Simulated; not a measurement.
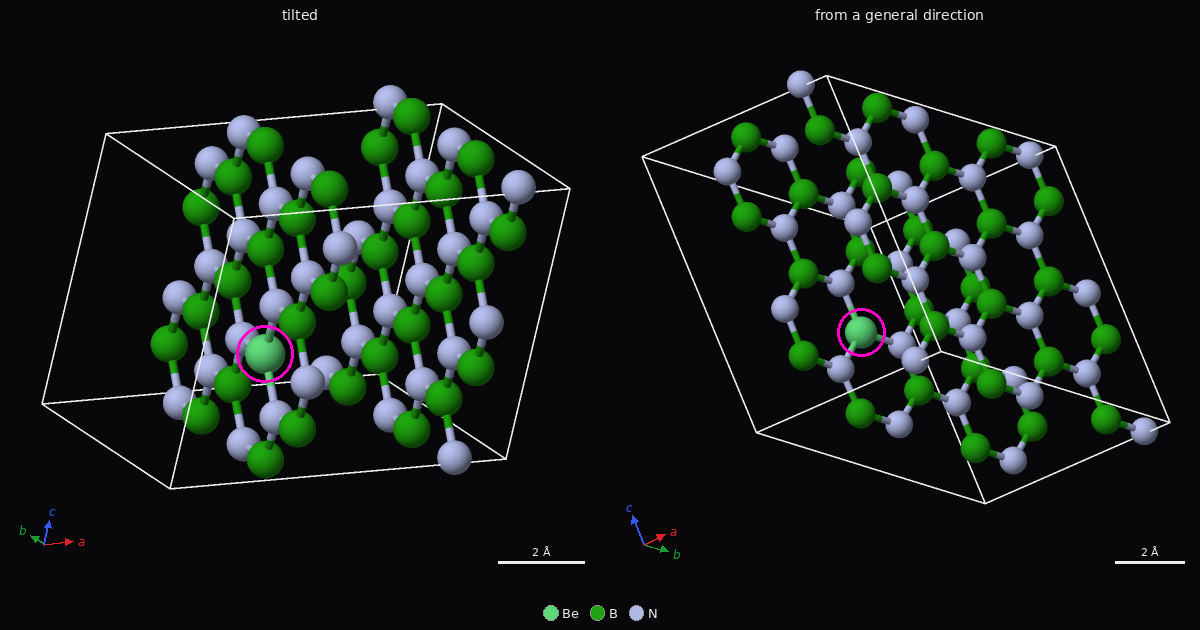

Drawn in the ball-and-stick manner and seen slightly off an axis and from a general direction. The box is the supercell; atoms on or close to its faces, edges and corners are drawn wherever they repeat. The host is BN, in a cell of 48 sites, and the cell carries a charge of +1. A ring marks the defect's site.

### Describe the defect.

Beryllium on a boron site (a substitutional impurity). It is bonded to three N in a trigonal planar arrangement at about 1.5 Å.

The atoms were relaxed in the host's cell with the program, DFT PBE, scalar-relativistic, plane waves, PAW.

Timing: the PBE relaxation behind this (48 atoms in its input) took 30 s of wall time on 4 threads of Arm Neoverse V2, with a peak memory of 1.8 GiB. The machine was shared, so the time is rough. The program was a development build.
